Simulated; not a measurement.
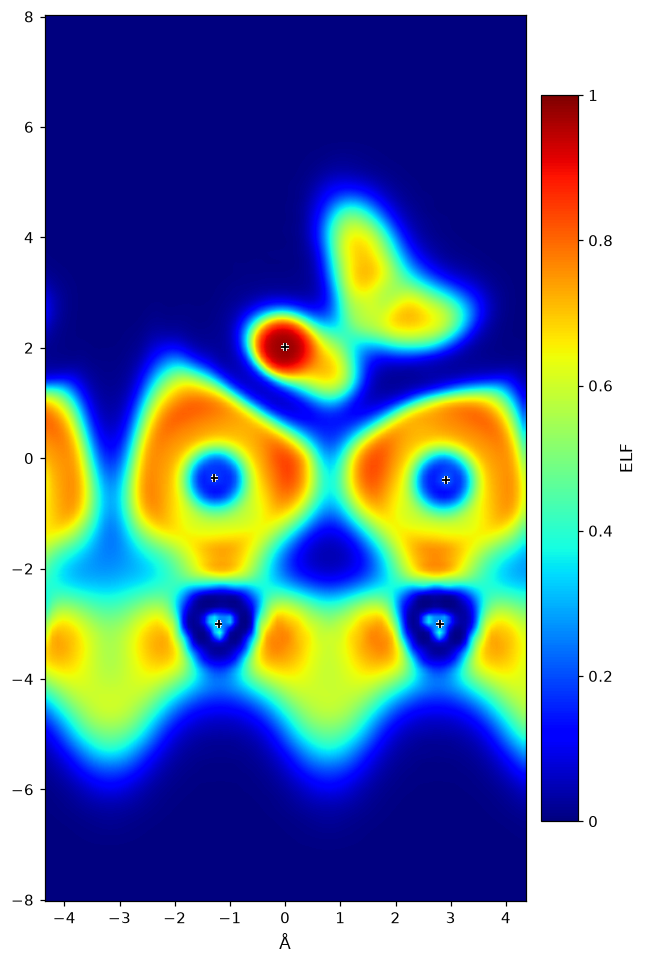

The ELF on a plane through atoms (crosses mark nuclei in the plane).

These are results of DFT PBE+D3(BJ), scalar-relativistic, plane waves, PAW, not measurements.

Candidates:
A. Al$_{4}$As$_{4}$H$_{3}$CO (slab), a = 8.01 Å, b = 8.01 Å, c = 25.75 Å, α = 90.00°, β = 90.00°, γ = 120.00°. Relaxed with some atoms or directions held in place (force components of up to 0.5 eV/Å remain).
B. WC, a = 2.90 Å, b = 2.90 Å, c = 2.83 Å, α = 90.00°, β = 90.00°, γ = 120.00°. Space group P-6m2.

**Which candidate gave the map?**

Candidate A: Al$_{4}$As$_{4}$H$_{3}$CO on the (010) plane of the calculation cell, a cut from vacuum to vacuum, which holds Al, As and H.

Run times: of two timed runs behind this, the shorter took 13 s of wall time and the longer 13 min, on 4 threads of Arm Neoverse V1 or Intel Xeon Platinum 8488C (Sapphire Rapids). Shared hosts; development build.
